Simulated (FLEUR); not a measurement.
## Energy of Co along an even scaling of the cell

System: Co (P6₃/mmc, 2 atoms in the cell).
Method: Kohn-Sham DFT of a periodic cell, SCAN, all-electron, spin-polarised (FLEUR MaX-R8.1 (later development tree)).

The 5 runs differ only in the geometry, by an even scaling of the cell at fixed fractional positions. The structure derives from a Materials Project entry.

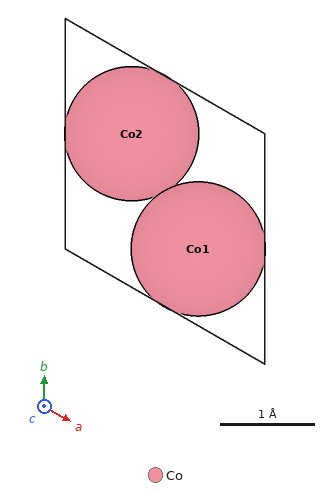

Figure 1. The structure of run 3 (spheres-only view of the cell of the calculation, along the c axis; atoms are numbered from 1 in the order of the input).

**Input of run 3**
```
<?xml version="1.0" encoding="UTF-8" standalone="no"?>
<fleurInput fleurInputVersion="0.39">
   <comment>
      Co                                                                                                  
   </comment>
   <calculationSetup>
      <cutoffs Kmax="4.69" Gmax="14.5" GmaxXC="14.5" numbands="0"/>
      <scfLoop itmax="60" minDistance="0.00001" maxIterBroyd="15" imix="Anderson" alpha="0.05" precondParam="0.0" spinf="2.0" sdNocoIR="T"/>
      <coreElectrons ctail="F" frcor="F" kcrel="0" coretail_lmax="0"/>
      <xcFunctional name="LibXC" relativisticCorrections="F">
         <LibXCName exchange="mgga_x_scan" correlation="mgga_c_scan"/>
         <AuxGGA exchange="117" correlation="130"/>
      </xcFunctional>
      <magnetism jspins="2"/>
      <soc l_soc="F" theta="0.0" phi="0.0" spav="F"/>
      <expertModes spex="0" secvar="F"/>
      <geometryOptimization l_f="F" forcealpha="1.0" forcemix="BFGS" epsdisp="0.00001" epsforce="0.00001"/>
      <ldaU l_linMix="F" mixParam="0.05" spinf="1.0"/>
   </calculationSetup>
   <cell>
      <bzIntegration valenceElectrons="34.0" mode="hist" fermiSmearingEnergy="0.00183747">
         <kPointListSelection listName="default-1"/>
         <!-- k-points included here -->
         <xi:include xmlns:xi="http://www.w3.org/2001/XInclude" href="kpts.xml"> </xi:include>
      </bzIntegration>
      <!-- symmetry operations included here -->
      <xi:include xmlns:xi="http://www.w3.org/2001/XInclude" href="sym.xml"> </xi:include>
      <bulkLattice scale="1.0000000000">
         <bravaisMatrix>
            <row-1>    4.6714027970857108     0.0000000000000000     0.0000000000000000</row-1>
            <row-2>   -2.3357013985428554     4.0455534935407949     0.0000000000000000</row-2>
            <row-3>    0.0000000000000000     0.0000000000000000     7.5988610187566321</row-3>
         </bravaisMatrix>
      </bulkLattice>
   </cell>
   <atomSpecies>
      <species name="Cobalt (Co2.000" element="Co" atomicNumber="27">
         <mtSphere radius="2.09" gridPoints="715" logIncrement="0.017"/>
         <atomicCutoffs lmax="9" lnonsphr="7"/>
         <electronConfig flipSpins="F">
            <coreConfig>(1s1/2) (2s1/2) (2p1/2) (2p3/2)</coreConfig>
            <valenceConfig>(3s1/2) (3p1/2) (3p3/2) (4s1/2) (3d3/2) (3d5/2)</valenceConfig>
            <stateOccupation state="(3d3/2)" spinUp="1.5" spinDown="1.3"/>
            <stateOccupation state="(3d5/2)" spinUp="3.0" spinDown="1.2"/>
         </electronConfig>
         <energyParameters s="4" p="4" d="3" f="4"/>
         <lo type="SCLO" l="0" n="3" eDeriv="0"/>
         <lo type="SCLO" l="1" n="3" eDeriv="0"/>
         <lo type="SCLO" l="1" n="3" eDeriv="1"/>
         <lo type="SCLO" l="2" n="3" eDeriv="2"/>
         <lo type="SCLO" l="3" n="4" eDeriv="2"/>
      </species>
   </atomSpecies>
   <atomGroups>
      <atomGroup species="Cobalt (Co2.000">
         <relPos label="                   1">-1.000/3.000 1.000/3.000 -1.000/4.000</relPos>
         <relPos label="                   2">1.000/3.000 -1.000/3.000 1.000/4.000</relPos>
         <force calculate="T" relaxXYZ="TTT"/>
      </atomGroup>
   </atomGroups>
   <output dos="F" band="F" slice="F">
      <checks vchk="F" cdinf="F"/>
      <bandDOS minEnergy="-.5*Htr" maxEnergy="0.5*Htr" sigma="0.015" storeEVData="T"/>
      <vacuumDOS vacdos="F" integ="F" star="F" nstars="0" locx1="0.0" locy1="0.0" locx2="0.0" locy2="0.0" nstm="0" tworkf="0.0"/>
      <unfoldingBand unfoldBand="F" supercellX="1" supercellY="1" supercellZ="1"/>
      <plotting iplot="0" polar="F">
         <plot TwoD="T" vec1="  1.0  0.0  0.0" vec2="  0.0  1.0  0.0" vec3="  0.0  0.0  1.0" zero="  0.0  0.0  0.0" file="plot"/>
      </plotting>
      <chargeDensitySlicing numkpt="0" minEigenval="0.0" maxEigenval="0.0" nnne="0" pallst="F"/>
      <specialOutput eonly="F"/>
      <moessbauerParams electricFieldGradient="T" isomerShift="T" coreHyperfine="T" valenceHyperfine="T"/>
      <magneticCircularDichroism mcd="F" energyLo="-10.0" energyUp="0.0"/>
   </output>
  <!-- We include the file relax.xml here to enable relaxations (see documentation) -->
  <xi:include xmlns:xi="http://www.w3.org/2001/XInclude" href="relax.xml"> <xi:fallback/> </xi:include>
</fleurInput>
```

Command:
```bash
inpgen -f crystal.txt -profile fastHighL; fleur_MPI
```

Lattice vectors (Å) and fractional positions of run 3:
```
   2.472000    0.000000    0.000000
  -1.236000    2.140815    0.000000
   0.000000    0.000000    4.021144
Co  0.666667  0.333333  0.750000
Co  0.333333  0.666667  0.250000
```

Run 2 has the same physical settings and fractional positions; its lattice vectors (Å) are:
```
   2.438590    0.000000    0.000000
  -1.219295    2.111881    0.000000
   0.000000    0.000000    3.966798
```

**Results, with one run withheld**

| run | volume per atom (Å³) | free energy per atom, from the lowest run given (meV) |
| --- | --- | --- |
| 1 | 10.002 | 19.65 |
| 2 | 10.215 | ? |
| 3 | 10.640 | 0.00 |
| 4 | 11.066 | 18.19 |
| 5 | 11.279 | 35.08 |

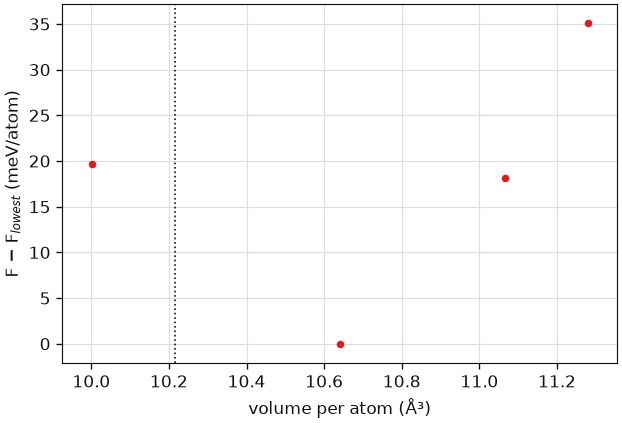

Figure 2. Free energy per atom of the runs given; the dotted line marks run 2.

Fit the runs given and predict run 2.

A quadratic polynomial in V^(−2/3) (the Birch–Murnaghan form), fitted to the 4 runs given, misses them by at most 0.05 meV per atom. With x = V^(−2/3) − 0.20558 Å⁻², it reads F = 1.9254 − 2177.9 x + 4.0475e+05 x² (meV per atom). At run 2 it gives 5.93 meV per atom, and the run itself gives 6.22. The fit has its minimum at 10.521 Å³ per atom, where V d²F/dV² gives 238 GPa. Cell shape and fractional positions are held, so this is the stiffness under even scaling; the relaxed bulk modulus wasn't computed.

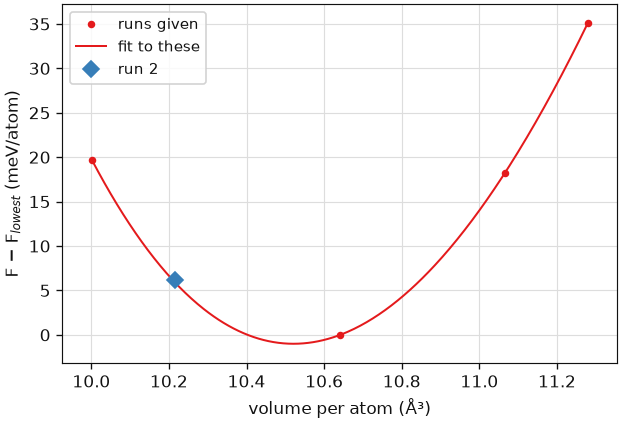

Figure 3. The fit and the withheld run.

**End of the output (run 2)**
```
[...]
The functional 'Perdew, Burke & Ernzerhof' is a correlation functional, it belongs to the 'GGA' family and is defined in the reference(s):
[1] J. P. Perdew, K. Burke, and M. Ernzerhof.,  Phys. Rev. Lett. 77, 3865 (1996)
[2] J. P. Perdew, K. Burke, and M. Ernzerhof.,  Phys. Rev. Lett. 78, 1396 (1997)
 Using same functional for VXC and EXC

 Iteration:    20   Distance:       0.00004057 me/bohr^3
The functional 'Hammer, Hansen, and Norskov' is an exchange functional, it belongs to the 'GGA' family and is defined in the reference(s):
[1] B. Hammer, L. B. Hansen, and J. K. Nørskov.,  Phys. Rev. B 59, 7413 (1999)
The functional 'Perdew, Burke & Ernzerhof' is a correlation functional, it belongs to the 'GGA' family and is defined in the reference(s):
[1] J. P. Perdew, K. Burke, and M. Ernzerhof.,  Phys. Rev. Lett. 77, 3865 (1996)
[2] J. P. Perdew, K. Burke, and M. Ernzerhof.,  Phys. Rev. Lett. 78, 1396 (1997)
 Using same functional for VXC and EXC

 Iteration:    21   Distance:       0.00001983 me/bohr^3
The functional 'Hammer, Hansen, and Norskov' is an exchange functional, it belongs to the 'GGA' family and is defined in the reference(s):
[1] B. Hammer, L. B. Hansen, and J. K. Nørskov.,  Phys. Rev. B 59, 7413 (1999)
The functional 'Perdew, Burke & Ernzerhof' is a correlation functional, it belongs to the 'GGA' family and is defined in the reference(s):
[1] J. P. Perdew, K. Burke, and M. Ernzerhof.,  Phys. Rev. Lett. 77, 3865 (1996)
[2] J. P. Perdew, K. Burke, and M. Ernzerhof.,  Phys. Rev. Lett. 78, 1396 (1997)
 Using same functional for VXC and EXC

 Iteration:    22   Distance:       0.00001783 me/bohr^3
The functional 'Hammer, Hansen, and Norskov' is an exchange functional, it belongs to the 'GGA' family and is defined in the reference(s):
[1] B. Hammer, L. B. Hansen, and J. K. Nørskov.,  Phys. Rev. B 59, 7413 (1999)
The functional 'Perdew, Burke & Ernzerhof' is a correlation functional, it belongs to the 'GGA' family and is defined in the reference(s):
[1] J. P. Perdew, K. Burke, and M. Ernzerhof.,  Phys. Rev. Lett. 77, 3865 (1996)
[2] J. P. Perdew, K. Burke, and M. Ernzerhof.,  Phys. Rev. Lett. 78, 1396 (1997)
 Using same functional for VXC and EXC

 Iteration:    23   Distance:       0.00000288 me/bohr^3

 ********************************************************************
 Run finished successfully
 Stop message:
   all done
 ********************************************************************
```

Cost: 5 timed runs behind this (SCAN equation of state; inputs of 2 atoms) took 92 s to 1.9 min of wall time each (median 1.7 min), on one thread of Arm Neoverse V2. The hosts were shared, so the times are rough.
